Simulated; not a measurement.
## Single-point calculation, with input and output: PtTe2

The run: single-point calculation of PtTe2 (P-3m1, 3 atoms in the cell). Method and program: DFT, PBE, plane waves, PAW.

The structure derives from an entry of the Crystallography Open Database.

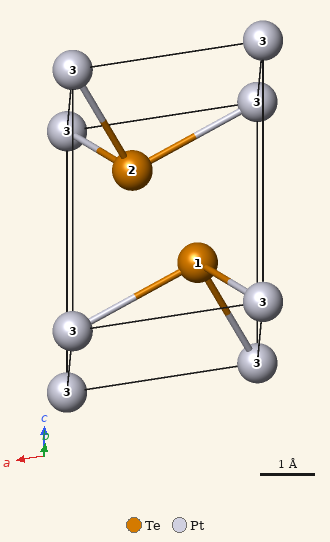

**Figure 1.** The structure as given in the input (ball-and-stick view of the cell of the calculation, seen at an oblique angle; atoms are numbered from 1 in the order of the input). An atom can appear more than once, as a periodic image. Near neighbours in the periodic cell (some may lie outside the picture): Te has 3 Pt at 2.71 Å; Pt has 6 Te at 2.71 Å.

## Input file
```yaml
crystal:
  lattice:
    - [4.0597560715, -2.916735016393e-11, 2.049095353027e-19]
    - [-2.029878035725, 3.515851891102, 5.598232613831e-19]
    - [2.658010219884e-19, 9.919829187073e-19, 5.105334681799]
  atoms:
    - { symbol: Te, position: [0.3333333333333, 0.6666666666667, 0.2657259878202] }
    - { symbol: Te, position: [0.6666666666667, 0.3333333333333, 0.7342740121798] }
    - { symbol: Pt, position: [1.68686299334e-34, 3.612978209331e-35, 1.10944212007e-19] }
basis:
  ecutwfc: 420
  ecutrho_ratio: 4
kpoints:
  mp_grid: { grid: [0, 8, 6] }
hamiltonian:
  xc: pbe
scf:
  occupations: { method: gaussian, width: 0.05 }
  max_iter: 50
output:
  forces: true
  stress: true
```

Run on 4 threads of Arm Neoverse V2, 24 GiB of memory available, shared host.

Launched with:
```bash
dft run input.yaml --threads 4 --pin off --max-ram 8192MiB --backend cpu --events-out ev --progress --plain --runs-dir out
```

## What the program printed
```
Error: invalid value for `kpoints.mp_grid.grid`: each dimension must be in 1..=255
```

## What the run reported

```json
{"quantity": "outcome", "value": "refused by the program"}
{"quantity": "space group (tolerance 0.01 Å)", "value": "P-3m1 (164)"}
```

The input was spoiled on purpose: a mesh with a zero or a mesh and a spacing (`kpoints.mp_grid.grid`). The program refused the input: “invalid value for `kpoints.mp_grid.grid`: each dimension must be in 1..=255”

The run behind this (3 atoms in its input) lasted 0.05 s of wall time on 4 threads of Arm Neoverse V2. The machine was shared, and the program was a development build.
